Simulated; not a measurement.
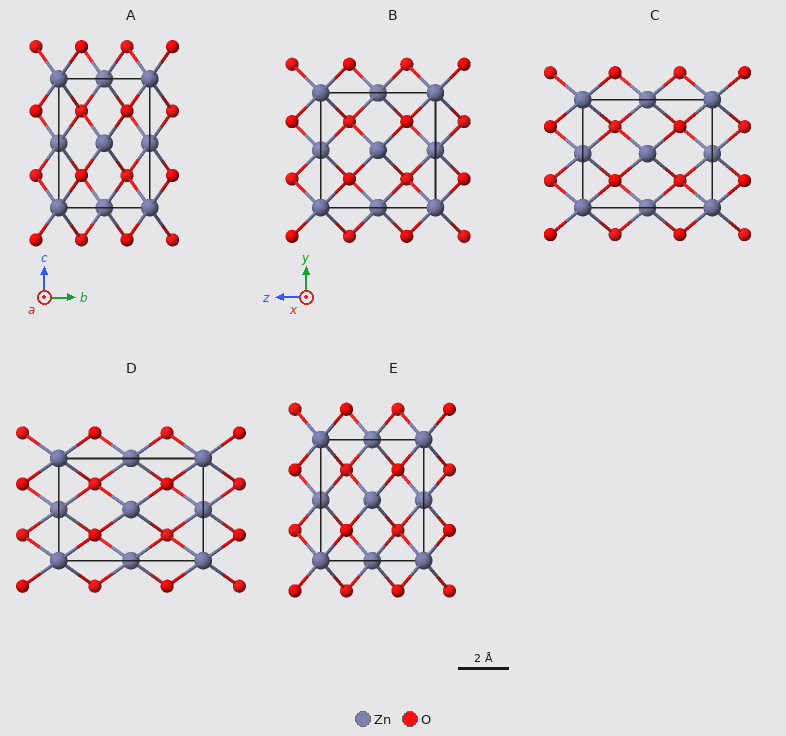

Energy scan for solid ZnO (F-43m), in which the ratio of the cell's length along z to its lengths across, counted as 1 for the reference, is changed at fixed volume (a tetragonal or Bain path), with the atoms kept at their fractional coordinates. x, y and z are the Cartesian axes of the input. A ball-and-stick model of the conventional cell (4 times the calculation's cell), seen along the a axis. Lengths and directions refer to the drawn axes.

Theory: DFT r2SCAN, scalar-relativistic, plane waves, PAW. Settings: plane-wave cutoff 500 eV; k-point mesh 12 × 12 × 12; occupations gaussian; smearing width 0.05 eV; no spin polarisation. Energies (free energies at the smearing named) are counted from the cell as listed in its source, which wasn't relaxed.

> Order these geometries by energy, lowest first.

Lowest first: B (the relative ratio 1.00, 0.0 meV/atom), E (the relative ratio 0.85, 25.9 meV/atom), C (the relative ratio 1.20, 55.4 meV/atom), A (the relative ratio 0.707, 106.8 meV/atom), D (the relative ratio 1.414, 264.5 meV/atom). Over the whole scan: of the computed points the lowest is at the relative ratio 1.00, 0.0 meV/atom. At the ends of the scan the energy is 106.8 meV/atom (0.707) and 264.5 meV/atom (1.414). The unrelaxed reference is under a pressure of −6.7 GPa. The distortion takes the space group from F-43m to I-4m2. At the relative ratio 1.414 the cell of the drawing goes a 4.629 → 4.124 Å, b 4.629 → 5.832 Å, c 4.629 → 4.124 Å.

Cost: 9 of the runs behind this (r2SCAN single point; inputs of 2 atoms) took 4.3 to 11 s of wall time each (median 9.6 s), on one thread (processor not recorded). The program was a development build.
